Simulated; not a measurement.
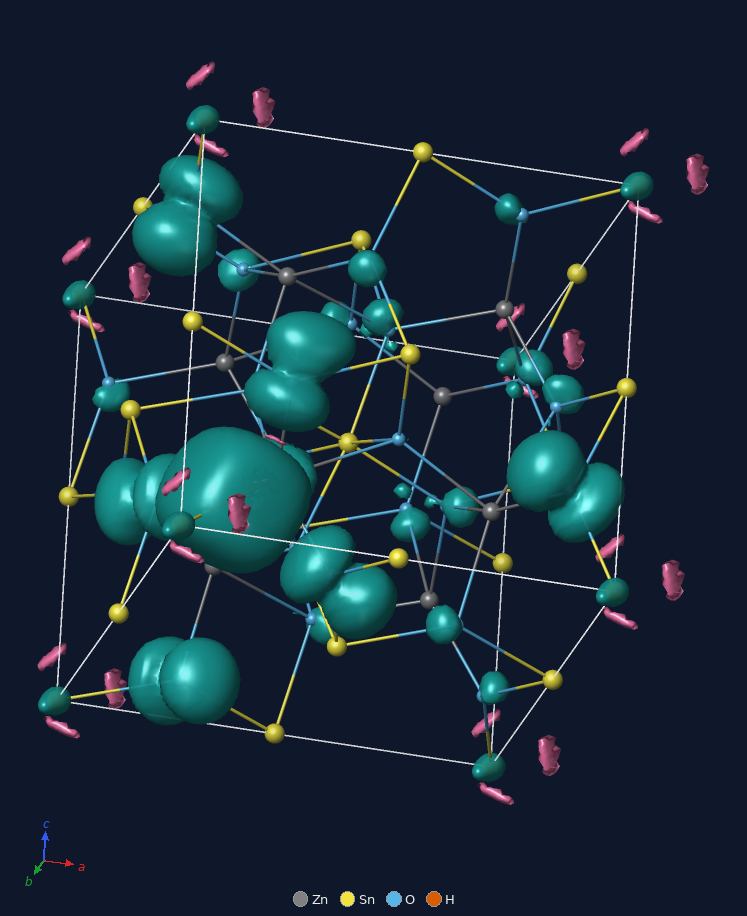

The picture shows: Zn₈Sn₈HO₂₄ (cell with a defect). Isosurfaces of the magnetisation density (up minus down) at +0.004 (teal) and −0.004 e/Å³ (pink), seen at an oblique angle. Sticks mark near contacts.

Spin-polarised.

The calculation used DFT PBE, scalar-relativistic, plane waves, PAW.

In a PAW calculation such maps are meaningful between the atoms, not at the nuclei.

```yaml
crystal:
  lattice:
    - [-5.34229, -3.08437, 4.73664]
    - [5.34229, -3.08437, 4.73664]
    - [0.00000, 6.16874, 4.73664]
  atoms:
    - { symbol: Zn, position: [0.28548, 0.28549, 0.28503] }
    - { symbol: Zn, position: [0.78166, 0.78398, 0.28129] }
    - { symbol: Zn, position: [0.78395, 0.28177, 0.78117] }
    - { symbol: Zn, position: [0.28176, 0.78165, 0.78347] }
    - { symbol: Zn, position: [0.78441, 0.78441, 0.78390] }
    - { symbol: Zn, position: [0.28380, 0.28429, 0.78134] }
    - { symbol: Zn, position: [0.28427, 0.78186, 0.28332] }
    - { symbol: Zn, position: [0.78185, 0.28377, 0.28377] }
    - { symbol: Sn, position: [0.00226, 0.00225, 0.00177] }
    - { symbol: Sn, position: [0.50368, 0.50165, 0.00039] }
    - { symbol: Sn, position: [0.50164, 0.00089, 0.50319] }
    - { symbol: Sn, position: [0.00088, 0.50368, 0.50115] }
    - { symbol: Sn, position: [0.50215, 0.50216, 0.50165] }
    - { symbol: Sn, position: [0.00037, 0.00136, 0.50217] }
    - { symbol: Sn, position: [0.00134, 0.50267, 0.99987] }
    - { symbol: Sn, position: [0.50268, 0.00035, 0.00085] }
    - { symbol: O, position: [0.40975, 0.74903, 0.55444] }
    - { symbol: O, position: [0.90806, 0.25076, 0.54869] }
    - { symbol: O, position: [0.90985, 0.75048, 0.05206] }
    - { symbol: O, position: [0.41654, 0.24964, 0.05161] }
    - { symbol: O, position: [0.55491, 0.40974, 0.74853] }
    - { symbol: O, position: [0.05253, 0.90984, 0.74999] }
    - { symbol: O, position: [0.05206, 0.41649, 0.24916] }
    - { symbol: O, position: [0.54918, 0.90807, 0.25026] }
    - { symbol: O, position: [0.74902, 0.55493, 0.40924] }
    - { symbol: O, position: [0.24965, 0.05207, 0.41599] }
    - { symbol: O, position: [0.25075, 0.54915, 0.90756] }
    - { symbol: O, position: [0.75049, 0.05254, 0.90936] }
    - { symbol: O, position: [0.55106, 0.24951, 0.40957] }
    - { symbol: O, position: [0.05404, 0.75117, 0.40972] }
    - { symbol: O, position: [0.04899, 0.25146, 0.90089] }
    - { symbol: O, position: [0.55485, 0.74898, 0.90945] }
    - { symbol: O, position: [0.24950, 0.41004, 0.55053] }
    - { symbol: O, position: [0.74899, 0.90996, 0.55433] }
    - { symbol: O, position: [0.75117, 0.41019, 0.05353] }
    - { symbol: O, position: [0.25147, 0.90137, 0.04848] }
    - { symbol: O, position: [0.41004, 0.55106, 0.24900] }
    - { symbol: O, position: [0.90142, 0.04899, 0.25096] }
    - { symbol: O, position: [0.90993, 0.55483, 0.74850] }
    - { symbol: O, position: [0.41019, 0.05404, 0.75069] }
    - { symbol: H, position: [0.15802, 0.15805, 0.15693] }
```

### Describe the spin distribution.

The largest spin moments sit on H: +0.4 μB in one cell of 41 atoms, with smaller moments on other sites: O (up to +0.06 μB): with much of the spin spread outside that site. The cell of the calculation (41 atoms) carries 1.0 μB of net spin moment.

The PBE relaxation behind this (41 atoms in its input) needed 6.4 min (wall time) on 4 threads of Intel Xeon Platinum 8375C (Ice Lake), with a peak memory of 2.4 GiB. Command: `dft run input.yaml --threads 4 --pin off --max-ram 10240MiB --backend cpu --events-out ev --progress --plain --runs-dir out`. The host was shared, so the time is rough. The program was a development build.
